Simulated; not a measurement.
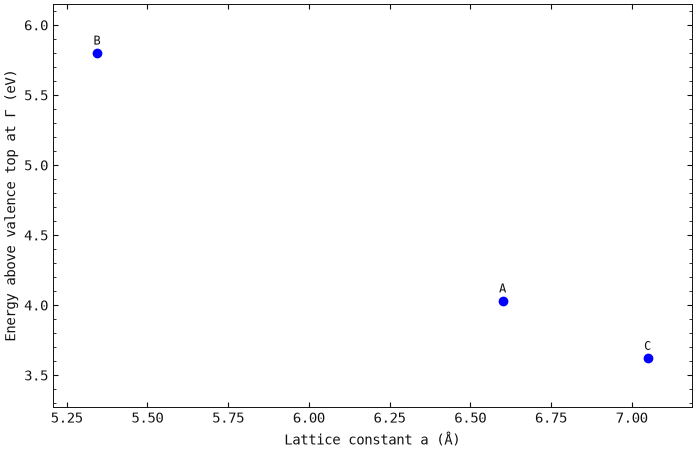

Lowest conduction level at Γ, counted from the valence-band top at Γ, for three rocksalt crystals against the lattice constant, each in its database cell. All by LAPW with LDA, without spin-orbit coupling, no moments; potentials: all-electron LAPW.

Question: Which letter is which compound? They are KBr, KI and KF.

Answer: A is KBr; B is KF; C is KI.

Question: How does the value at Γ change from F to I?

Answer: KF 5.80, KBr 4.03 and KI 3.62 eV: it falls at each step to the heavier element.

| compound | a (Å) | k mesh | Γ (eV) |
| --- | --- | --- | --- |
| KF | 5.344 | 9×9×9 | 5.80 |
| KBr | 6.600 | 7×7×7 | 4.03 |
| KI | 7.049 | 8×8×8 | 3.62 |

LDA, GGA and most meta-GGA functionals understate gaps. Spin-orbit coupling is left out, which matters for I and Br. The cells are as the databases list them, so they lie at different pressures for this functional.

Timing: 3 timed runs behind this (inputs of 2 atoms) took 4 to 5.8 s of wall time each, on one thread of Arm Neoverse V2. The hosts were shared with other jobs. The program was a development build.
